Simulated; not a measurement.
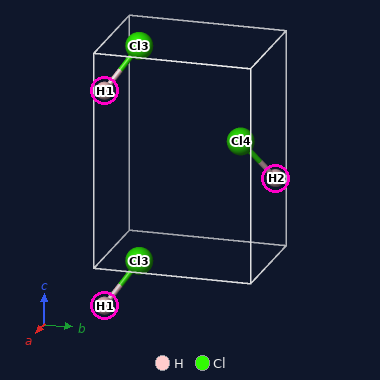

The system is HCl (Cmc2_1, No. 36; 4 atoms in the cell); the picture shows the reference structure. The energy is mapped over a free internal coordinate and the cell. First axis: shift of H1 along [0 1 0] of the conventional cell, Cartesian (0 −1 0), its symmetry partners moved as symmetry demands (measured in the relaxed cell). Second axis: volume per atom at fixed shape. Nothing is relaxed (all other coordinates fixed). Grid: 7 × 7 points. Points are written as (first, second). Energies: meV/atom, counted from the lowest grid point. Level of theory: DFT PBE+D3(BJ), scalar-relativistic, plane waves, PAW. Settings: cutoff 520 eV, k-mesh 6×6×6, gaussian smearing 0.05 eV, no spin polarisation.

Its coordinates:

```
CELL_PARAMETERS angstrom
3.04897 -2.49519 0.00000
3.04897 2.49519 0.00000
0.00000 0.00000 5.09146
ATOMIC_POSITIONS crystal
H 0.94487 0.05513 0.82025
H 0.05513 0.94487 0.32025
Cl 0.76376 0.23624 0.00975
Cl 0.23624 0.76376 0.50975
```

Range: shift of H1 along [0 1 0] of the conventional cell, Cartesian (0 −1 0), its symmetry partners moved as symmetry demands (measured in the relaxed cell) from −0.250 to 0.250 Å; volume per atom at fixed shape from 16.66 to 22.08 Å³.

What will the energy surface look like?

The lowest grid point is at (0.000 Å, 19.37 Å³). The highest grid point, (−0.250 Å, 16.66 Å³), lies 422 meV/atom above the lowest. The gap on the k-mesh is 5.9 eV at the lowest point and runs from 4.7 to 6.8 eV over the map.

```csv
"second ↓, first →",−0.250,−0.167,−0.083,0.000,0.083,0.167,0.250
22.08,73,20,7,29,77,144,219
21.17,101,31,4,14,52,111,180
20.27,137,50,7,4,31,81,143
19.37,186,78,18,0,15,55,110
18.46,247,118,39,4,6,35,81
17.56,325,172,71,19,5,22,58
16.66,422,243,119,46,15,18,44
```

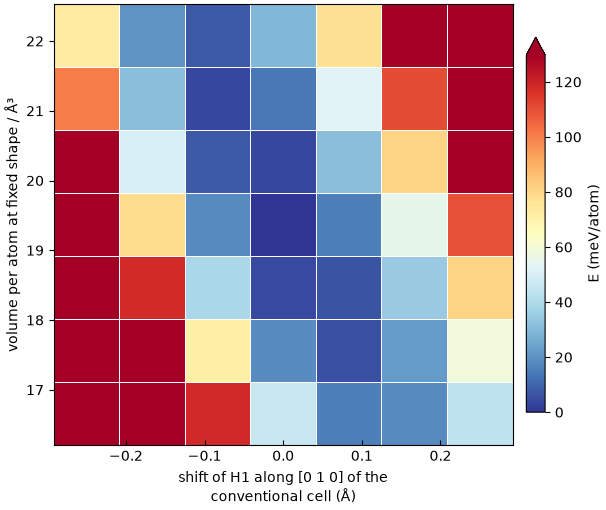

In the figure: one coloured cell a grid point, one colour for all values above the top of the scale.

The whole map (49 points run) took 5.6 min on 1 thread of Arm Neoverse V1 (shared host).
